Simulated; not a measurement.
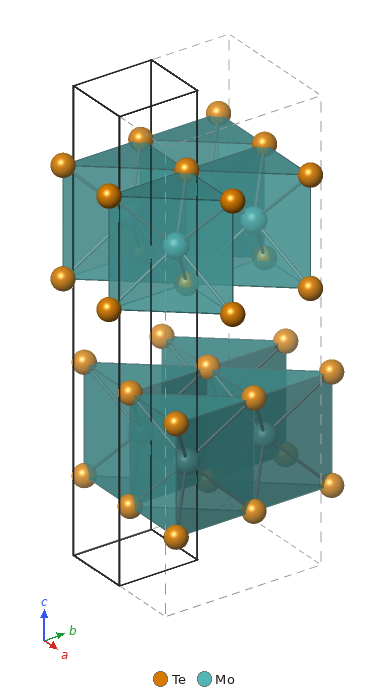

We look at a polyhedral model of the crystal slightly off an axis. The conventional unit cell (solid box) is repeated to 2×2×1 cells. Some atoms of the next cells are drawn as well. Cell: a = 3.706 Å, b = 3.706 Å, c = 14.422 Å, α = 90.00°, β = 90.00°, γ = 120.00°.

- Formula: Te₂Mo.
- The atoms follow space group P6_3/mmc (No. 194); the Bravais lattice is primitive hexagonal.
- Among the common structure types it is 2H molybdenite (MoS₂) type.
- The cell has 6 atoms, namely 4 Te, 2 Mo.
- The polyhedra are MoTe6 trigonal prisms; they share edges.
- Each Te has three Mo in a trigonal pyramidal arrangement at about 2.8 Å. Mo bonds to six Te in a trigonal prismatic arrangement at about 2.8 Å.
- The contacts within bonding distance build Te2Mo layers parallel to (001).

Starting structure: a structure listed in the Materials Project. Later steps of the study changed the cell or its atoms. A calculation with the program used it as input.

The run behind this (6 atoms in its input, 3 SCF iterations) took 2.3 min of wall time on one thread of AMD EPYC (Zen 3), with a peak memory of 1 GiB. The host was shared, so the time is rough. The program was a development build.
